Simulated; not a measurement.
System: Sn₇PbO₁₆ (cell with a defect).

Input file:

```
crystal:
  lattice:
    - [-4.8271899931, 4.8271899931, 0.0]
    - [-4.8271899931, -4.8271899931, 0.0]
    - [4.8271899931, 0.0, 6.4763047095]
  atoms:
    - { symbol: Pb, position: [0.625, 0.125, 0.25] }
    - { symbol: Sn, position: [0.875, 0.375, 0.75] }
    - { symbol: Sn, position: [0.125, 0.625, 0.25] }
    - { symbol: Sn, position: [0.375, 0.875, 0.75] }
    - { symbol: Sn, position: [0.5, 0.5, 0.0] }
    - { symbol: Sn, position: [0.75, 0.75, 0.5] }
    - { symbol: Sn, position: [0.0, 1.0, 0.0] }
    - { symbol: Sn, position: [0.25, 0.25, 0.5] }
    - { symbol: O, position: [0.9315765205, 0.125, 0.25] }
    - { symbol: O, position: [0.1815765205, 0.375, 0.75] }
    - { symbol: O, position: [0.4315765205, 0.625, 0.25] }
    - { symbol: O, position: [0.6815765205, 0.875, 0.75] }
    - { symbol: O, position: [0.3184234795, 0.125, 0.25] }
    - { symbol: O, position: [0.5684234795, 0.375, 0.75] }
    - { symbol: O, position: [0.8184234795, 0.625, 0.25] }
    - { symbol: O, position: [0.0684234795, 0.875, 0.75] }
    - { symbol: O, position: [0.5, 0.1934234795, 0.0] }
    - { symbol: O, position: [0.75, 0.4434234795, 0.5] }
    - { symbol: O, position: [0.0, 0.6934234795, 0.0] }
    - { symbol: O, position: [0.25, 0.9434234795, 0.5] }
    - { symbol: O, position: [0.5, 0.8065765205, 0.0] }
    - { symbol: O, position: [0.75, 0.0565765205, 0.5] }
    - { symbol: O, position: [0.0, 0.3065765205, 0.0] }
    - { symbol: O, position: [0.25, 0.5565765205, 0.5] }
  host:
    lattice:
      - [4.8271899931, 0.0, 0.0]
      - [0.0, 4.8271899931, 0.0]
      - [0.0, 0.0, 3.2381523548]
    atoms:
      - { symbol: Sn, position: [0.5, 0.5, 0.5] }
      - { symbol: Sn, position: [0.0, 0.0, 0.0] }
      - { symbol: O, position: [0.1934234795, 0.8065765205, 0.5] }
      - { symbol: O, position: [0.8065765205, 0.1934234795, 0.5] }
      - { symbol: O, position: [0.3065765205, 0.3065765205, 0.0] }
      - { symbol: O, position: [0.6934234795, 0.6934234795, 0.0] }
basis:
  ecutwfc: 420
  xc_grid: 2
kpoints:
  mp_grid: { grid: [3, 3, 3], shift: [0.0, 0.0, 0.0] }
hamiltonian:
  xc: pbe
scf:
  occupations: { method: gaussian, width: 0.02 }
output:
  forces: true
  stress: false
  eigenvalues: true
  charged_corrections: { defect_position: [0.625, 0.125, 0.25] }
  write_density: true
  write_potential: true
  elf: true
  volumetric_format: npy
relax:
  adjacent_minimum: "off"
  f_tol: 0.03
  max_steps: 40
```

Launched as:

```sh
dft run input.yaml --threads 8 --pin off --max-ram 16384MiB --backend cpu --events-out ev --progress --plain --runs-dir out
```

The fields are those of the relaxed geometry.

These are results of DFT PBE, scalar-relativistic, plane waves, PAW, not measurements.

Question: What will maps of the valence pseudo-density and electron localisation function show?

Answer: Pb–O (2.14 Å): the density is about 0.66 e/Å³ at the midpoint; the ELF peaks at about 0.80 in the valence shell of O, 0.6 Å from its nucleus, and drops to about 0.20 between the two atoms.

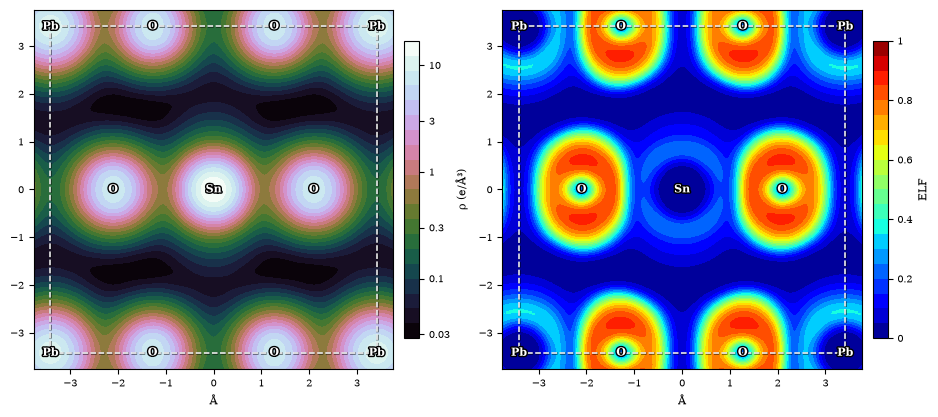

Computed valence pseudo-density and electron localisation function on the (001) plane of the calculation cell, in this order. 

The density is the valence pseudo-density of a PAW calculation; it isn't the true density close to the nuclei.

Timing: the PBE relaxation behind this (24 atoms in its input) took 22 s of wall time on 8 threads of Arm Neoverse V1, with a peak memory of 1.6 GiB. The machine was shared with other jobs. The program was a development build.
